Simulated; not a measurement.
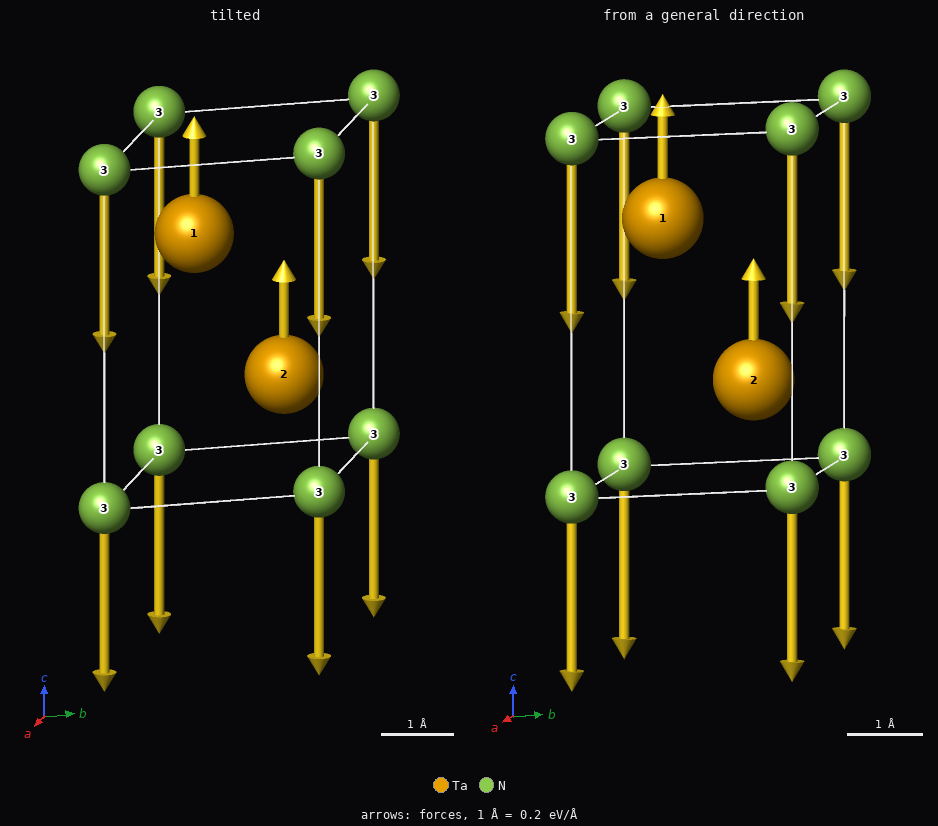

Spheres-only representation of a periodic structure, projected slightly off an axis and from a general direction. The lines enclose the simulation cell; boundary atoms appear with their images. The arrows are the computed forces on the atoms.

System: Ta₂N. Method used: unnamed code, DFT PBE, scalar-relativistic, plane waves, PAW. It ran with 420 eV cutoff, an 18×18×10 grid in reciprocal space, Gaussian smearing of 0.15 eV, no spin polarisation.

Q: Could this be the end point of a relaxation?

A: No. The atoms still feel forces of up to about 0.46 eV/Å, far above a usual threshold of 0.01 to 0.03 eV/Å.

Q: Identify the atom with the maximum force.

A: N3, about 0.46 eV/Å.

Q: How big are the forces on each element on average?

A: Mean magnitudes: about Ta 0.23 eV/Å, N 0.46 eV/Å.

The initial geometry was a structure listed in the Materials Project. The cell was then strained or its atoms displaced on purpose. The program was used for an electronic-structure calculation on it.

A run of the PBE single point behind this (3 atoms in its input) took 3.5 s (wall time) on 2 threads of AMD EPYC 9R45 (Zen 5), with a peak memory of 0.58 GiB. The host was shared, and the program was a development build.
